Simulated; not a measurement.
**Energy of TiAl along an even scaling of the cell**

System: TiAl (P4/mmm, 2 atoms in the cell).
Method: Kohn-Sham DFT of a periodic cell, PBE, built-in PAW, no spin polarisation.

The 5 runs differ only in the geometry, by an even scaling of the cell at fixed fractional positions. The structure derives from an entry of the Crystallography Open Database.

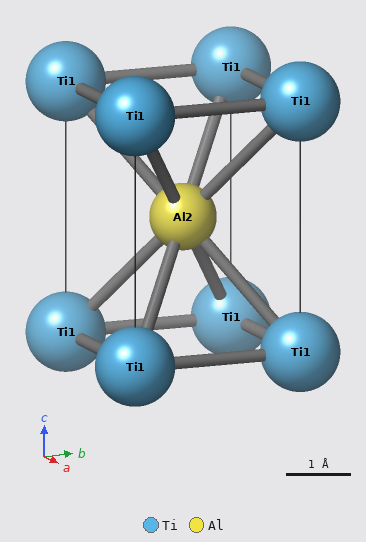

Figure 1. The structure of run 3 (ball-and-stick view of the cell of the calculation, seen slightly off an axis; atoms are numbered from 1 in the order of the input).

## Input of run 3
```yaml
crystal:
  lattice:
    - [2.8373, 0.0, 0.0]
    - [0.0, 2.8373, 0.0]
    - [0.0, 0.0, 4.0591]
  atoms:
    - { symbol: Ti, position: [0.0, 0.0, 0.0] }
    - { symbol: Al, position: [0.5, 0.5, 0.5] }
hamiltonian:
  xc: pbe
  pseudopotentials: { kind: paw }
kpoints:
  mp_grid: { grid: [9, 9, 7] }
scf:
  occupations: { method: fermi_dirac, width: 0.05 }
output:
  forces: true
  stress: true
  eigenvalues: true
```

Command:
```bash
dft run input.yaml --threads 2 --pin off --max-ram 5632MiB --backend cpu --events-out ev --progress --plain --runs-dir out
```

Run 2 differs from it as follows:
```diff
-    - [2.8373, 0.0, 0.0]
-    - [0.0, 2.8373, 0.0]
-    - [0.0, 0.0, 4.0591]
+    - [2.7989534074, 0.0, 0.0]
+    - [0.0, 2.7989534074, 0.0]
+    - [0.0, 0.0, 4.0042405724]
```

## Results, with one run withheld

```csv
run,volume per atom (Å³),"free energy per atom, from the lowest run given (meV)",pressure (GPa)
1,15.358,18.60,7.12
2,15.685,?,?
3,16.338,0.00,−0.65
4,16.665,3.52,−2.77
5,16.992,11.15,−4.68
```

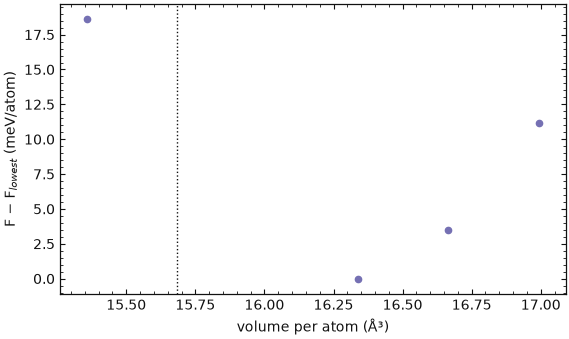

Figure 2. Free energy per atom of the runs given; the dotted line marks run 2.

What should run 2 give?

A quadratic polynomial in V^(−2/3) (the Birch–Murnaghan form), fitted to the 4 runs given, misses them by under 0.01 meV per atom. With x = V^(−2/3) − 0.15543 Å⁻², it reads F = −0.069973 − 513.83 x + 5.3315e+05 x² (meV per atom). At run 2 it gives 7.03 meV per atom, and the run itself gives 7.04. The slope of the fit gives a pressure −dF/dV of 4.26 GPa there, and the run prints 4.27 GPa. The fit has its minimum at 16.244 Å³ per atom, where V d²F/dV² gives 114 GPa. Cell shape and fractional positions are held, so this is the stiffness under even scaling; the relaxed bulk modulus wasn't computed.

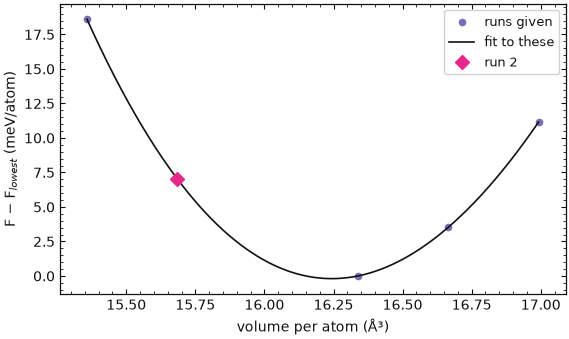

Figure 3. The fit and the withheld run.

## Output, shortened to warnings, some set-up lines, iterations and results (run 2)
```
Basis set: ecut = 420 eV, 617 PW (Γ), exchange–correlation on 40×40×54 points (8 copies of the dense FFT grid, shifted against one another)
Symmetry: 16 space group operations
k-points: 60 of 567
Initial density: superposition of atomic densities (neutral atoms: chi_scale 0, normalization atom), corrected by the library's trained network
[...]
SCF iter   1: F=—  HF=-3037.969076 eV  |F-HF|=—  |Δ(HF+E_count)|=         —  Δρ=4.18e-3  dr2=5.76e-3  ethr=1.77e-3  ⟨swp⟩=5.0  Hψ=3641  notcnv=0
SCF iter   2: F=—  HF=-3037.968534 eV  |F-HF|=—  |Δ(HF+E_count)|=   5.42e-4  Δρ=2.51e-3  dr2=2.75e-3  ethr=3.84e-5  ⟨swp⟩=1.0  Hψ=1200  notcnv=0
SCF iter   3: F=—  HF=-3037.968156 eV  |F-HF|=—  |Δ(HF+E_count)|=   3.78e-4  Δρ=1.89e-4  dr2=3.45e-6  ethr=1.83e-5  ⟨swp⟩=1.8  Hψ=821  notcnv=0
SCF iter   4: F=—  HF=-3037.968237 eV  |F-HF|=—  |Δ(HF+E_count)|=   8.11e-5  Δρ=4.42e-5  dr2=3.13e-7  ethr=2.30e-8  ⟨swp⟩=2.5  Hψ=1106  notcnv=0
SCF iter   5: F=-3037.968237 eV  HF=-3037.968238 eV  |F-HF|=2.13e-8  |Δ(HF+E_count)|=   6.17e-8  Δρ=9.52e-6  dr2=3.37e-8  ethr=2.09e-9  ⟨swp⟩=2.1  Hψ=975  notcnv=0
SCF iter   6: F=-3037.968237 eV  HF=-3037.968237 eV  |F-HF|=1.60e-10  |Δ(HF+E_count)|=   7.97e-9  Δρ=1.54e-6  dr2=4.97e-10  ethr=2.24e-10  ⟨swp⟩=1.9  Hψ=2246  notcnv=0
SCF 1 converged in 6 iterations: F = -3037.968237 eV  dr2 = 4.97e-10
SCF converged after 6 iterations
Free energy (F): -3037.968237 eV
Harris-Foulkes:  -3037.968237 eV  (|F-HF|=1.60e-10)
Internal energy: -3037.951517 eV  (E = F + TS)
E sigma→0 (E₀):  -3037.959877 eV
Entropy (-TS):   -0.016720 eV (-8.360 meV/atom)
Fermi energy:    11.424347 eV
--- Per-component energies (eV) ---
  E_band       = -157.779153
  E_kinetic    = 297.886061
  E_local      = -1058.256860  (includes V_loc(G=0)·N_el)
  E_nonlocal   = 19.292715
  E_hartree    = 455.578014
  E_xc         = -138.276897
  E_vxc        = -152.326447  (∫ρ·V_xc dr)
  E_paw        = -1515.748852  (= ΣΔE_a)
  E_vpaw       = -175.530076  (= ΣTr[D̂ρ^β])
  E_aug_tail   = 0.000126  (compensation charges beyond the density's cutoff)
  E_ewald      = -1098.425823
  E_smearing   = -0.016720  (= −TS)
  E_closure    = -0.000000  (closes the sum)
  Σ components = -3037.968237   (vs F -3037.968237, Δ=0.00e0)
--- Forces (eV/Å), atoms counted from 1 ---
  atom   1  Ti     0.00000000     0.00000000     0.00000000
  atom   2  Al     0.00000000     0.00000000     0.00000000
  max |Σ_I F_I| component: 4.44e-31 eV/Å
--- Stress (GPa, compression-positive) ---
        4.000350       0.000000       0.000000
        0.000000       4.000350       0.000000
        0.000000       0.000000       4.800108
  P = ⅓ Tr σ = 4.2669 GPa (42.669 kbar)
```

Time and hardware: 5 timed runs behind this (PBE single point; inputs of 2 atoms) took 1 to 1.6 s of wall time each (median 1.2 s), on 2 threads of Intel Xeon Platinum 8259CL (Skylake/Cascade Lake). The hosts were shared, and the program was a development build.
